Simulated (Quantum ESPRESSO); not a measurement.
# A series of single points on WN$_{2}$

System: WN$_{2}$ (P-6m2, 3 atoms in the cell).
Method: Kohn-Sham DFT of a periodic cell, PBE, SSSP 1.3 efficiency PBE, no spin polarisation (Quantum ESPRESSO 7.5).

The 7 runs differ only in the geometry, by an even scaling of the cell at fixed fractional positions. The structure derives from a Materials Project entry.

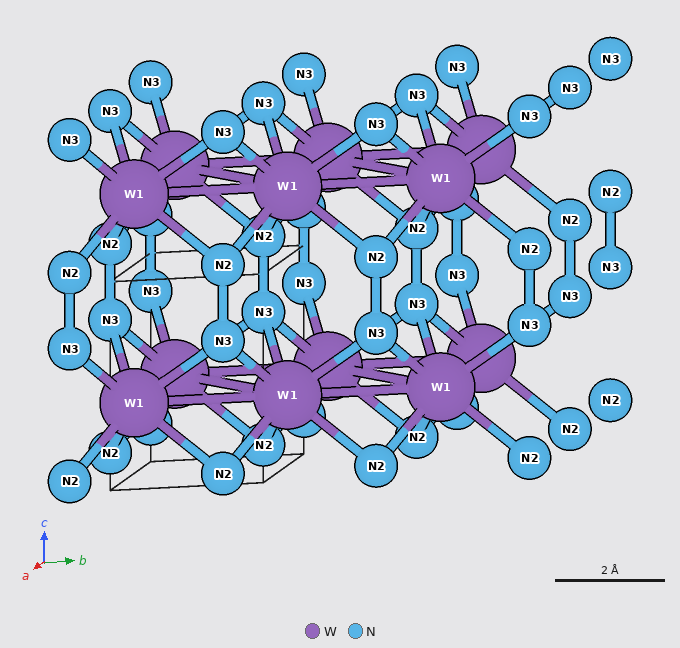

Figure 1. The structure of run 4 (ball-and-stick view of the cell of the calculation, repeated 2 × 3 × 2, seen slightly off an axis; atoms are numbered from 1 in the order of the input).

### The input of run 4
```
&CONTROL
  calculation = 'scf'
  prefix = 'pwscf'
  outdir = './tmp'
  pseudo_dir = './pseudo'
  tprnfor = .true.
  tstress = .true.
  disk_io = 'low'
/
&SYSTEM
  ibrav = 0
  nat = 3
  ntyp = 2
  ecutwfc = 60
  ecutrho = 480
  nbnd = 19
  occupations = 'smearing'
  smearing = 'fd'
  degauss = 0.00367493
/
&ELECTRONS
  conv_thr = 6d-10
  electron_maxstep = 120
  mixing_beta = 0.5
/
ATOMIC_SPECIES
W    183.8400 W_pbe_v1.2.uspp.F.UPF
N     14.0070 N.pbe-n-radius_5.UPF
CELL_PARAMETERS angstrom
   2.9164117219    0.0000000000    0.0000000000
  -1.4582058609    2.5256866390    0.0000000000
   0.0000000000    0.0000000000    3.9011087300
ATOMIC_POSITIONS crystal
W      0.6666666667    0.3333333333    0.5000000000
N      0.0000000000    0.0000000000    0.1817509600
N      0.0000000000    0.0000000000    0.8182490400
K_POINTS automatic
10 10 7 0 0 0
```

### File pp_density.in of run 4
```
&INPUTPP
  prefix = 'pwscf'
  outdir = './tmp'
  filplot = 'density.dat'
  plot_num = 0
/
&PLOT
  nfile = 1
  filepp(1) = 'density.dat'
  iflag = 3
  output_format = 6
  fileout = 'density.cube'
/
```

### File pp_potential.in of run 4
```
&INPUTPP
  prefix = 'pwscf'
  outdir = './tmp'
  filplot = 'potential.dat'
  plot_num = 11
/
&PLOT
  nfile = 1
  filepp(1) = 'potential.dat'
  iflag = 3
  output_format = 6
  fileout = 'potential.cube'
/
```

Command:
```bash
OMP_NUM_THREADS=1 pw.x -in pw.in > pw.out
OMP_NUM_THREADS=1 pp.x -in pp_density.in > pp_density.out
OMP_NUM_THREADS=1 pp.x -in pp_potential.in > pp_potential.out
```

Run 6 has the same physical settings and fractional positions; its lattice vectors (Å) are:
```
   2.954790    0.000000    0.000000
  -1.477395    2.558923    0.000000
   0.000000    0.000000    3.952445
```

### Results, with one run withheld

| run | volume per atom (Å³) | free energy per atom, from the lowest run given (meV) | pressure (GPa) | gap on the mesh (eV) |
| --- | --- | --- | --- | --- |
| 1 | 9.004 | 60.75 | 30.68 | 1.72 |
| 2 | 9.195 | 29.68 | 20.68 | 1.69 |
| 3 | 9.387 | 9.94 | 11.70 | 1.65 |
| 4 | 9.578 | 0.39 | 3.64 | 1.58 |
| 5 | 9.770 | 0.00 | −3.60 | 1.50 |
| 6 | 9.962 | ? | ? | ? |
| 7 | 10.153 | 23.01 | −15.93 | 1.37 |

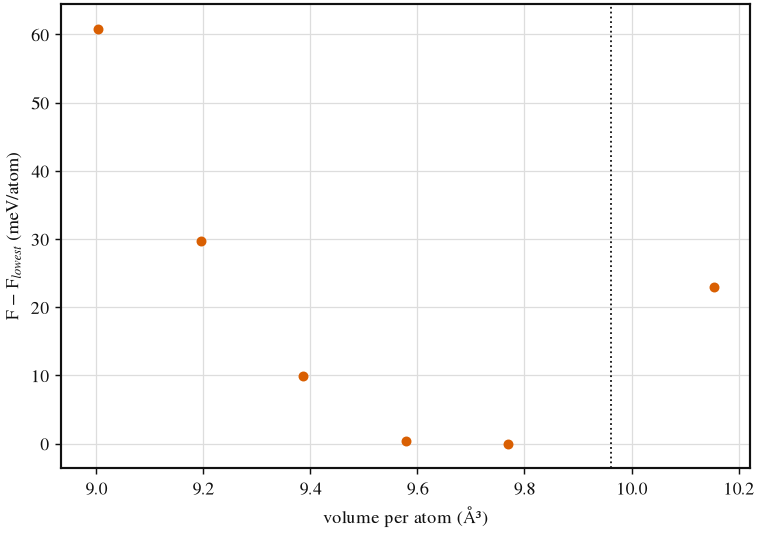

Figure 2. Free energy per atom of the runs given; the dotted line marks run 6.

What should run 6 give?

A cubic polynomial in V^(−2/3) (the Birch–Murnaghan form), fitted to the 6 runs given, misses them by at most 0.03 meV per atom. With x = V^(−2/3) − 0.22290 Å⁻², it reads F = 3.0188 + 2837.3 x + 5.1594e+05 x² + 5.6958e+05 x³ (meV per atom). At run 6 it gives 7.86 meV per atom, and the run itself gives 7.81. The slope of the fit gives a pressure −dF/dV of −9.75 GPa there, and the run prints −10.10 GPa. The two needn't agree exactly: the fit is approximate, and the printed stress is taken on a finite basis. The fit has its minimum at 9.682 Å³ per atom, where V d²F/dV² gives 364 GPa. Cell shape and fractional positions are held, so this is the stiffness under even scaling; the relaxed bulk modulus wasn't computed. The gap on the mesh goes, without turning, from 1.72 eV in run 1 to 1.37 eV in run 7; run 6 has 1.44 eV. These are gaps of this functional on this mesh, which can miss the band edges; they aren't the measured gap.

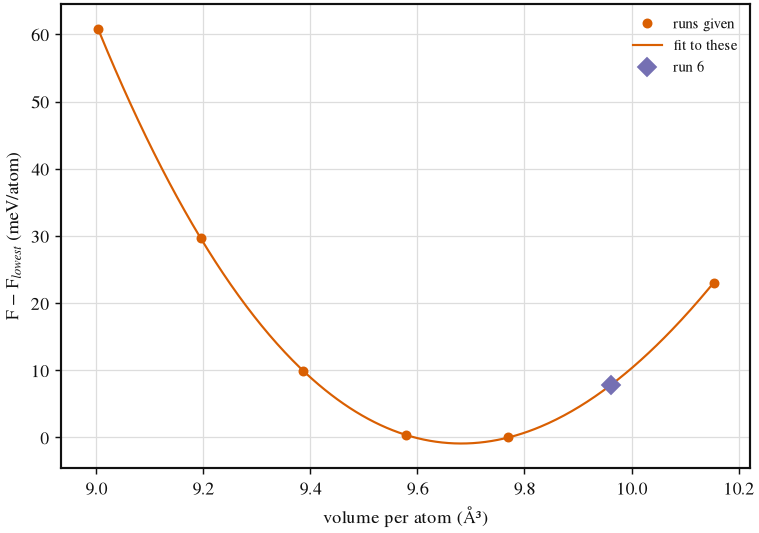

Figure 3. The fit and the withheld run.

### Some lines of the output (run 6)
```
[...]
     number of k points=    56  Fermi-Dirac smearing, width (Ry)=  0.0037
     total energy              =    -199.37964914 Ry
     total energy              =    -199.46891967 Ry
     total energy              =    -199.58094498 Ry
     total energy              =    -199.58302901 Ry
     total energy              =    -199.58310456 Ry
     total energy              =    -199.58311455 Ry
     total energy              =    -199.58311526 Ry
     total energy              =    -199.58311531 Ry
     the Fermi energy is    17.3015 ev
!    total energy              =    -199.58311531 Ry
     The total energy is F=E-TS. E is the sum of the following terms:
     Computing stress (Cartesian axis) and pressure
          total   stress  (Ry/bohr**3)                   (kbar)     P=     -101.00
```

Notes on the run: negative rho. Spin–orbit coupling is left out, which matters for W.

Run times: 7 timed runs behind this (PBE single point; inputs of 3 atoms) took 31 to 38 s of wall time each (median 36 s), on one thread of Arm Neoverse V1. The hosts were shared with other jobs, which can slow a run.
